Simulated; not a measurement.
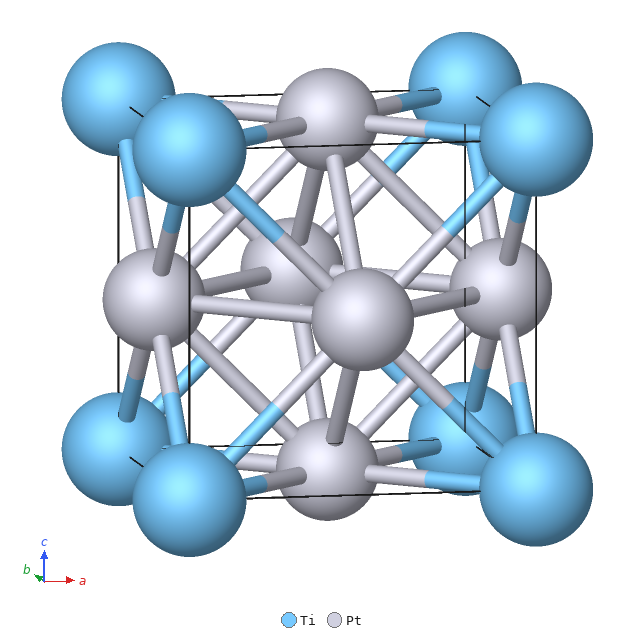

View slightly off an axis, drawn as a ball-and-stick model. The frame is the conventional unit cell; atoms at its boundary are shown with their periodic copies. Cell: a = 3.95 Å, b = 3.95 Å, c = 3.95 Å, α = 90.00°, β = 90.00°, γ = 90.00°.

The cell started as a structure as deposited in the Crystallography Open Database. Earlier steps of the study may have refined or changed the cell and positions. A calculation with the program used it as input.

**Notes on the structure:**

It has the composition TiPt₃. It is primitive cubic, space group Pm-3m (No. 221). The structure type is Cu₃Au (L1₂) type. One cell contains 1 Ti, 3 Pt, 4 atoms in all. Ti is linked to twelve Pt in a cuboctahedral arrangement at about 2.8 Å. The coordination shell of Pt holds eight Pt and four Ti in a cuboctahedral arrangement (about 2.8 Å to Pt, 2.8 Å to Ti). The bonds build a three-dimensional framework.

Theory: DFT PBE, scalar-relativistic, plane waves, PAW. Numerical settings: a 420 eV plane-wave basis, k-points on a 10×10×10 grid, Gaussian smearing of 0.1 eV, no spin polarisation.

**How large a gap does the method give, if there is one?**

No gap: in this calculation bands cross the Fermi level.

**List the Bader charges.**

Ti +1.61 e; Pt -0.54 e.

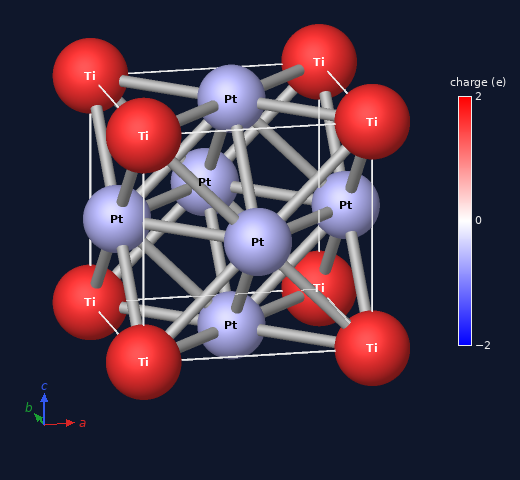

The atoms coloured by those charges. The run's cell of 4 atoms is drawn.

**Can this geometry be taken as optimised?**

Yes. All forces vanish to within 0.01 eV/Å. The pressure is 0.0 GPa, close to zero.

The PBE single point behind this (4 atoms in its input) took 43 s on one thread of Arm Neoverse V1. The command was `dft run input.yaml --threads 1 --pin off --max-ram 2560MiB --backend cpu --events-out ev --progress --plain --runs-dir out`. The host was shared with other jobs. The program was a development build.
